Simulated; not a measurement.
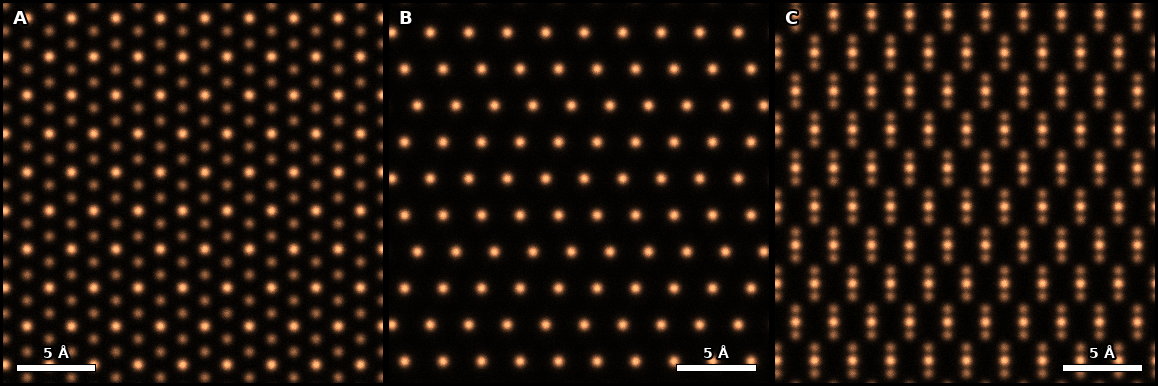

Three views of Al (P6_3/mmc, No. 194) along different zone axes. Simulated incoherent Z contrast: every atom adds Z^1.6 spread by a probe of 0.52 Å full width; channelling and multiple scattering are left out. The probe carries 25 % of its weight in a tail 2.5 times as wide. Shot noise was added. Structure used: the end point of a relaxation with the program, DFT PBE, scalar-relativistic, plane waves, PAW.

```
CELL_PARAMETERS angstrom
2.85432 0.00000 0.00000
-1.42716 2.47192 0.00000
0.00000 0.00000 9.38319
ATOMIC_POSITIONS crystal
Al 0.00000 0.00000 0.00000
Al 0.33333 0.66667 0.25000
Al 0.00000 0.00000 0.50000
Al 0.66667 0.33333 0.75000
```

> Match the panels to the zone axes [001], [100] and [201].

A is [001]: projected cell 2.85 × 2.85 Å, 120°, plane group p6mm. B is [100]: projected cell 2.47 × 9.38 Å, 90°, plane group p2mg. C is [201]: projected cell 2.44 × 2.76 Å, 116°, plane group c2mm.

Cost: the PBE cell relaxation behind this (4 atoms in its input) took 35 s (wall time) on one thread (processor not recorded). The program was a development build.
